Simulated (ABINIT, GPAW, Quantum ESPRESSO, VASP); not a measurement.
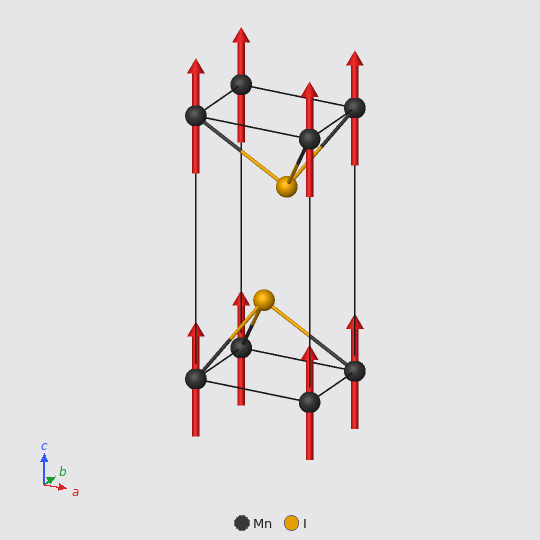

MnI₂, cadmium iodide (CdI₂, 1T) type, space group P-3m1 (No. 164), a = 4.160 Å, b = 4.160 Å, c = 6.820 Å, α = 90.00°, β = 90.00°, γ = 120.00°. The run's cell of 3 atoms, with the site moments from VASP (PBE potentials, release 64 I, Mn_pv) as arrows (above 0.25 μB; red up, blue down). The cell is a structure as deposited in the Crystallography Open Database.

One fixed geometry in four programs or potential sets. Alike in all runs: functional PBE; k mesh 7 × 7 × 4 on the run's cell of 3 atoms; occupations fermi-dirac, width 0.05 eV; collinear spin, ferromagnetic start; no spin-orbit coupling.

| program | gap (eV) | pressure (GPa) | net moment (μB per cell of 3) |
| --- | --- | --- | --- |
| VASP (PBE potentials, release 64 I, Mn_pv) | 1.16 | -0.5 | 5.00 |
| GPAW (PAW data 1.2.1) | 1.17 | -0.4 | 5.00 |
| ABINIT (JTH PAW PBE v2.0) | 1.18 | -0.3 | 5.00 |
| Quantum ESPRESSO (SSSP 1.3 efficiency) | ? | ? | ? |

### Estimate the row of Quantum ESPRESSO (SSSP 1.3 efficiency).

A gap of 1.20 eV, a pressure of -0.4 GPa and a moment of 5.00 μB. The other rows span 1.16 to 1.18 eV, -0.5 to -0.3 GPa and 5.00 to 5.00 μB.

Gaps are the least found on the k-mesh; a mesh with odd divisions misses some points on the zone boundary, so where the band edges lie there the true gap is smaller. Plane-wave pressures hold the error of each finite cutoff. Each run keeps the magnetic state that it reached from a ferromagnetic start.

Caveat: a cell with one magnetic atom can't hold antiferromagnetic order, which such compounds often take; GGAs such as PBE, without a dispersion term, bind van der Waals layers too weakly, while LDA tends to overbind them; spin-orbit coupling is left out, which shifts the gaps of compounds of heavy elements.

Wall time with 3 atoms in the input: PBE single point in Quantum ESPRESSO, 4.9 min on 2 threads. Time covers all that its run computed. The hosts were shared with other jobs. Quantum ESPRESSO was version 7.5.
